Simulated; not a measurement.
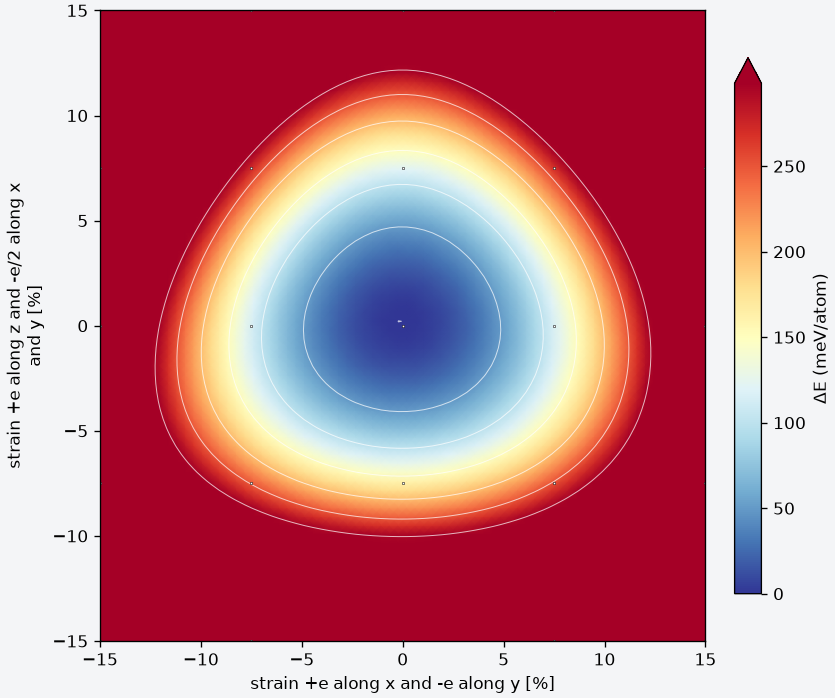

TaN (P6_3mc, No. 186; 4 atoms in the cell). The energy is mapped over two homogeneous strains (x along [1 0 0], y along [1 2 0], z along [0 0 1] of the conventional cell). The first coordinate is: strain +e along x and -e along y; the second: strain +e along z and -e/2 along x and y. Nothing is relaxed (fractional coordinates fixed). Grid: 5 × 5 points. Points are written as (first, second). Energies: meV/atom, counted from the lowest grid point. The lowest point has no gap; 1 points of the grid have one on the k-mesh. Method: DFT PBE, scalar-relativistic, plane waves, PAW. Settings: cutoff 520 eV, k-mesh 15×15×8 in the order of the run's cell vectors, gaussian smearing 0.15 eV, no spin polarisation.

In the figure: a smooth colour map with a few white contour lines, dots at the grid points, one colour for all values above the top of the scale. Between grid points the surface is interpolated.

Q: Where is the minimum, and how stiff is the crystal against these two strains (in GPa)?

A: The interpolated minimum is at 0.0 % and 0.0 %. Divided by the cell volume of 52.5 Å³, the second derivatives of the energy there are about 500 GPa along the first strain and 600 GPa along the second, with a cross term of about 0 GPa (clamped ions). Round the minimum the two coordinates are nearly uncoupled.

PAW datasets: the set soft_1.

The run behind this (4 atoms in its input) took 16 min on 2 threads of Arm Neoverse N1. Launch command: `dft run input.yaml --threads 2 --pin off --max-ram 4096MiB --backend cpu --events-out ev --progress --plain --runs-dir out`. The host was shared with other jobs. The program was a development build.
